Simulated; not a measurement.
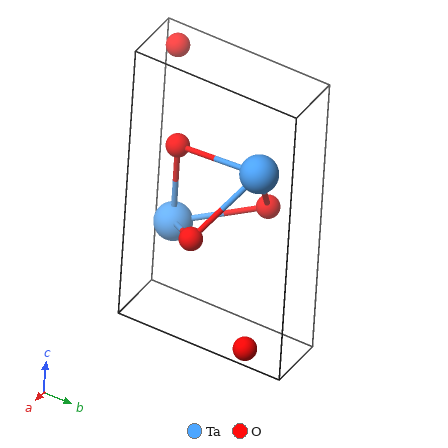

System: Ta₂O₅, space group C2 (No. 5). The picture shows the cell.

The given structure:
```
CELL_PARAMETERS angstrom
2.96215 -2.53804 0.01669
2.96215 2.53804 0.01669
-2.67881 0.00000 5.08728
ATOMIC_POSITIONS crystal
Ta 0.23121 0.15097 0.29223
Ta 0.84903 0.76879 0.70777
O 0.63319 0.22416 0.65148
O 0.24127 0.11195 0.95631
O 0.27240 0.72760 0.50000
O 0.88805 0.75873 0.04369
O 0.77584 0.36681 0.34852
```

Method: one atom of a crystal moved along a line, all else fixed, by plane-wave density functional theory with PAW datasets, free energies less that of the undisturbed cell; scalar-relativistic. Level: PBEsol, no spin polarisation.

```tsv
setting	value
wave cutoff	420 eV
k mesh	8×8×6
occupations	Gaussian
smearing width	0.05 eV
k shift	(0, 0, 0) (mesh steps)
start	relaxed
moved atom	5
direction	(-0.5933, -0.6331, -0.4972) (Cartesian unit vector)
```

Describe the result: the energy change and force along the direction (sum over moved atoms) against displacement. The displacement takes the values −0.1000, −0.0667, −0.0333, 0.0000, 0.0167, 0.0333, 0.0500, 0.0667, 0.0833, 0.1000 Å.

The energy rises on both sides of the starting structure, which is therefore the lowest of these points. The energy change is 0.0770 eV/cell at displacement −0.1000 Å and 0.0869 eV/cell at 0.1000 Å; the lowest computed point is at displacement 0.0000 Å (0.0000 eV/cell). The force along the direction (sum over moved atoms) falls from 1.50 eV/Å at displacement −0.1000 Å to −1.80 eV/Å at 0.1000 Å, and changes sign near 0.000 Å. The harmonic force constant k (E = k x²/2 near the start) is 16.3 eV/Å².

```
displacement (Å)  energy change (eV/cell)  force along the direction (sum over moved atoms) (eV/Å)
         -0.1000                   0.0770                                                     1.50
         -0.0667                   0.0348                                                     1.03
         -0.0333                   0.0088                                                     0.53
          0.0000                   0.0000                                                     0.00
          0.0167                   0.0023                                                    -0.28
          0.0333                   0.0092                                                    -0.56
          0.0500                   0.0210                                                    -0.85
          0.0667                   0.0378                                                    -1.16
          0.0833                   0.0596                                                    -1.47
          0.1000                   0.0869                                                    -1.80
```

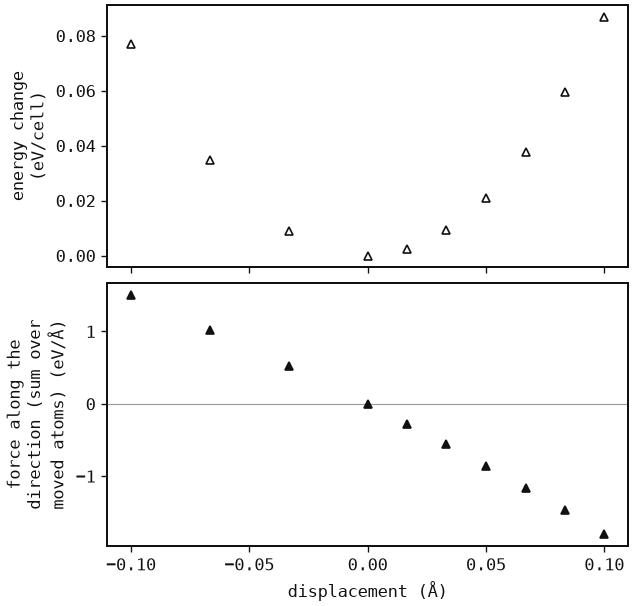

Time and hardware: 10 of the runs behind this (PBEsol single point; inputs of 7 atoms) needed 24 to 35 s of wall time each (median 25 s), on 2 threads of Arm Neoverse V1 or Intel Xeon Platinum 8259CL (Skylake/Cascade Lake). Launch command: `dft run input.yaml --threads 2 --pin off --max-ram 5120MiB --backend cpu --events-out ev --progress --plain --runs-dir out`. The hosts were shared with other jobs. The program was a development build.
